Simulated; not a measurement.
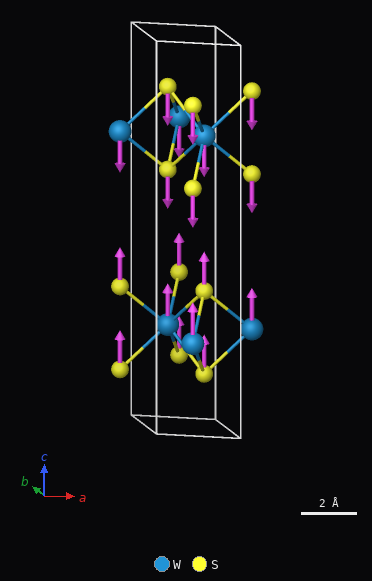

One vibrational mode of solid WS2 at the zone centre. Displacements are drawn as pink arrows; their common scale and sign are arbitrary. Style: ball-and-stick. Shown: the cell of the calculation, slightly off an axis.

Computed with DFT PBE, scalar-relativistic, plane waves, PAW. (plane-wave cutoff 420 eV; k-point mesh 12 × 12 × 2; occupations fixed; no spin polarisation)

Frequencies are those without the non-analytic (LO–TO) term.

What mode is this, and where does it lie in the spectrum?

Answer. This is the B₁g mode at 7 cm⁻¹, optical level 2 of 6, counted from below (close levels taken together), silent by symmetry (neither infrared- nor Raman-active). All motion is along c; whole layers move rigidly against one another; the kinetic energy is shared as W 74 %, S 26 %. The frequency is so near zero that its sign isn't certain.

The PBE phonon run behind this needed 14 min on one thread of Intel Xeon Platinum 8259CL (Skylake/Cascade Lake), with a peak memory of 1.7 GiB. The host was shared with other jobs. The program was a development build.
